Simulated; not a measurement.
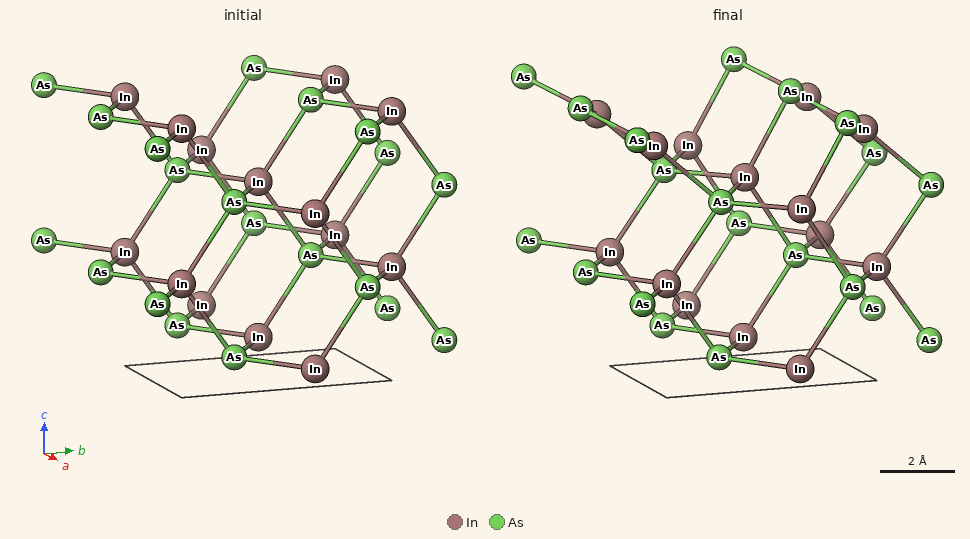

The structure of a slab of composition InAs (cut from the F-43m phase) before (left) and after (right) a constrained relaxation, at one scale.

Style: ball-and-stick. Shown: the cell of the calculation, outlined in the plane, without the vacuum, slightly off an axis.

Case: clean slab, lower half held. The slab is the (1 1 0) face of InAs. 4 atoms are held fixed.

The calculation used DFT PBEsol, scalar-relativistic, plane waves, PAW. (plane-wave cutoff 420 eV; k-point mesh 7 × 5 × 1; occupations gaussian; smearing width 0.1 eV; no spin polarisation; dipole correction; atoms relaxed in a fixed cell; force threshold 0.03 eV/Å; at most 70 steps)

**Describe what moved and what it gained.**

The atom that moves furthest is an In atom (0.59 Å at 40° to the normal (−c side)). Largest moves by element: In 0.59 Å, As 0.29 Å. The lattice vectors keep their values. Some distances before and after: As–In 2.636 → 2.711 Å, As–In 2.636 → 2.593 Å, As–In 2.636 → 2.663 Å, As–In 2.636 → 2.632 Å. Among the angles between lasting bonds that change: In–As–In 109.5° → 91.0°, In–As–In 109.5° → 94.9°, As–In–As 109.5° → 123.4°. After 4 geometry steps the energy has fallen by 0.517 eV per cell of the calculation. Largest force component left free by the constraints: 0.99 eV/Å at the start, 0.017 eV/Å at the end. Cost: 26 s on 4 threads of AMD EPYC 9R45 96-Core Processor (Zen 5) (shared host), peak memory 1.5 GiB.
